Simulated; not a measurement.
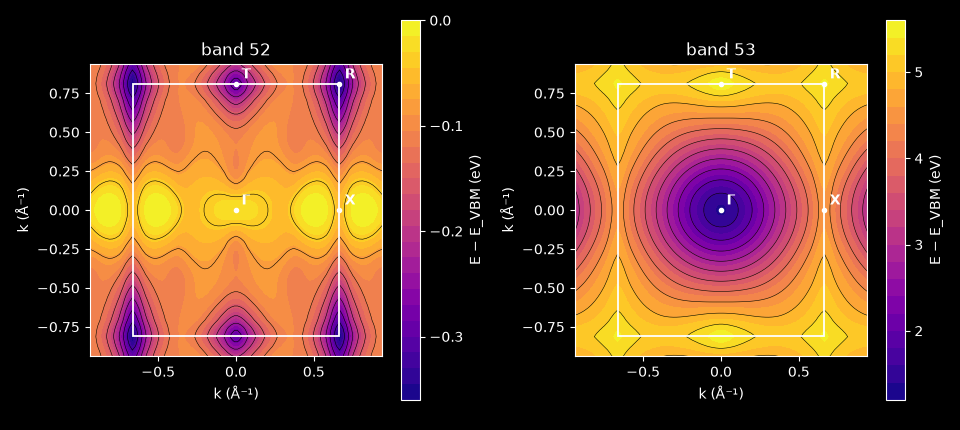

Two bands of SnO$_{2}$ (Pbcn) over the plane through Γ, X and T: the highest mostly filled and the lowest mostly empty one.

Computed with DFT PBE, scalar-relativistic, plane waves, PAW; levels and slopes on a dense k mesh at the converged density. No spin polarisation. k mesh for the levels: 18×16×16. Unrelaxed database geometry (residual pressure 7 GPa). The cell comes from a database of computed structures, not from a measurement.

Give both levels and their distance at the named points.

Answer.
```tsv
point	lower band (eV)	upper band (eV)	distance (eV)
Γ	−0.02	1.36	1.38
X	−0.05	4.54	4.60
T	−0.31	5.54	5.85
R	−0.36	5.43	5.79
```

Where are the band edges of the whole zone?

Answer. The valence band has two equivalent maxima on the Γ–X line, nearly flat in one direction, with masses 1.36 and 1.88 mₑ across; the conduction band has one minimum at Γ, mass 0.18 mₑ in all directions. The gap is indirect, 1.36 eV at this level of theory, which underestimates gaps and can reorder valleys that lie close. It is nearly direct: the smallest vertical gap, at Γ, is only 1.38 eV, so the kind of gap isn't settled at this level. Another valley lies within 0.05 eV of an edge.

Spin-orbit coupling, left out here, can change the gap, its kind, the place of the band edges and the masses, since the compound holds Sn.

The run behind this (12 atoms in its input) took 57 s (wall time) on 4 threads of Intel Xeon 6975P-C (Granite Rapids), with a peak memory of 2.8 GiB. Command: `dft run input.yaml --threads 4 --pin off --max-ram 9216MiB --backend cpu --events-out ev --progress --plain --runs-dir out`. The host was shared, so the time is rough. The program was a development build.
